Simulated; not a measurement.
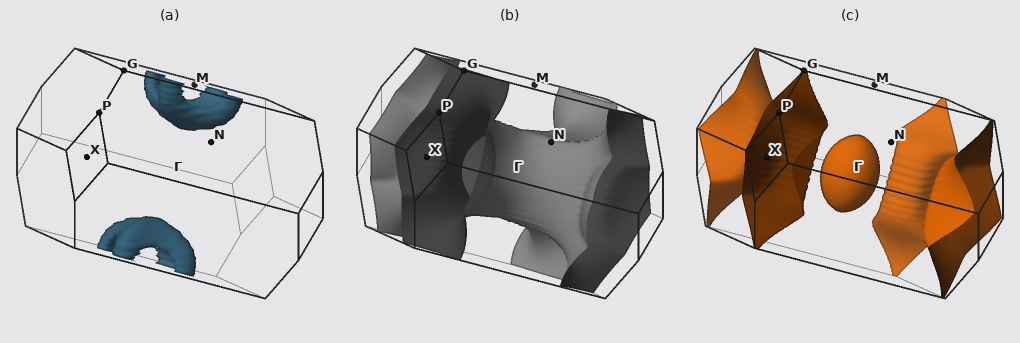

A computed Fermi surface in the first Brillouin zone. Each panel holds one band. The brighter face of a sheet looks towards empty states.

Q: Which Bravais lattice has this zone?

A: Body-centred tetragonal.

Q: What do the sheets look like?

A: Panel (a): one hole pocket in a ring or shell around M (2.3 % of the zone).
Panel (b): a sheet that is open in all directions, neither an electron nor a hole pocket (the band is filled at Γ, X and P and empty at M and N).
Panel (c): one electron pocket centred at Γ (1.3 % of the zone) and one open electron tube parallel to Γ–M.

The surface was computed for LaNi2B2C in space group I4/mmm; other compounds with the same structure and electron count can look alike.

Theory: DFT PBE, scalar-relativistic, plane waves, PAW; levels and slopes on a dense k mesh at the converged density. No spin polarisation. The levels come from a k mesh of 24×24×24 points. Cell and positions as given, without relaxation. The cell comes from a database of computed structures, not from a measurement.

Spin-orbit coupling is left out; with La it can split, shift or remove sheets. A magnetic state wasn't tried and may lie lower. Necks and pockets thinner than about two mesh steps aren't resolved, so separate pockets may in truth be joined.

Timing: the run behind this (6 atoms in its input) took 2.4 min on 2 threads of Arm Neoverse N1, with a peak memory of 1.3 GiB. Launch command: `dft run input.yaml --threads 2 --pin off --max-ram 5120MiB --backend cpu --events-out ev --progress --plain --runs-dir out`. The host was shared, so the time is rough. The program was a development build.
